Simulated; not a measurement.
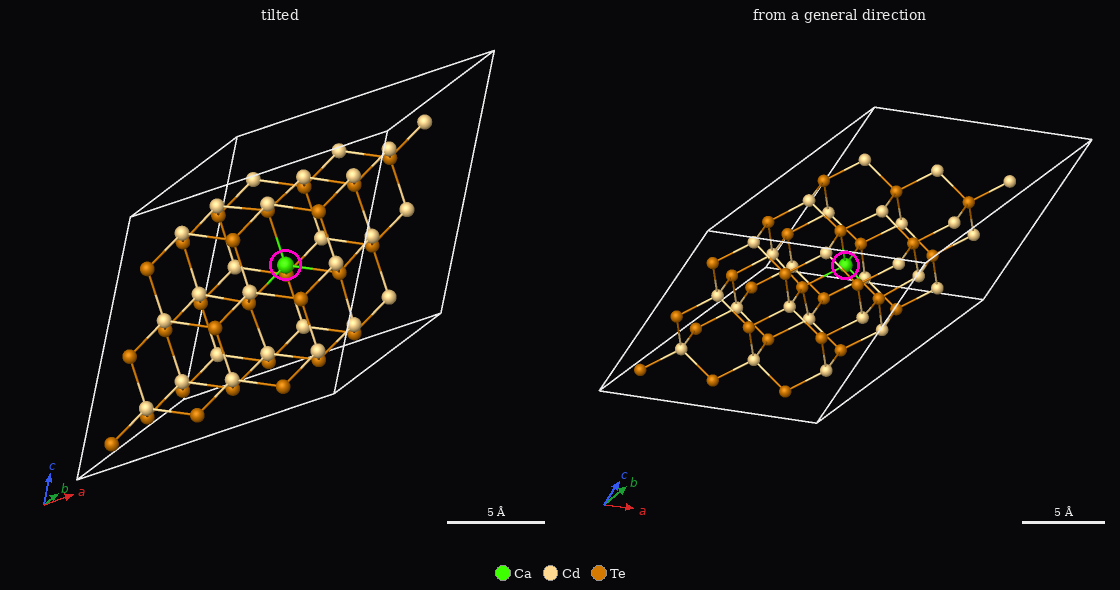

Ball-and-stick drawing of the structure, looking slightly off an axis and from a general direction. Atoms at the boundary of the supercell (the box) are drawn once for each face, edge or corner they touch. The host is CdTe, in a cell of 54 sites, and the cell is neutral. A ring marks the defect's site.

Spot the defect.

Calcium on a cadmium site (a substitutional impurity). It is bonded to four Te in a tetrahedral arrangement at about 3.0 Å.

The atoms were relaxed in the host's cell with DFT PBE, scalar-relativistic, plane waves, PAW.

Cost: the PBE relaxation behind this (54 atoms in its input) took 3.8 min on 8 threads of Arm Neoverse V2, with a peak memory of 12 GiB. The machine was shared, so the time is rough. The program was a development build.
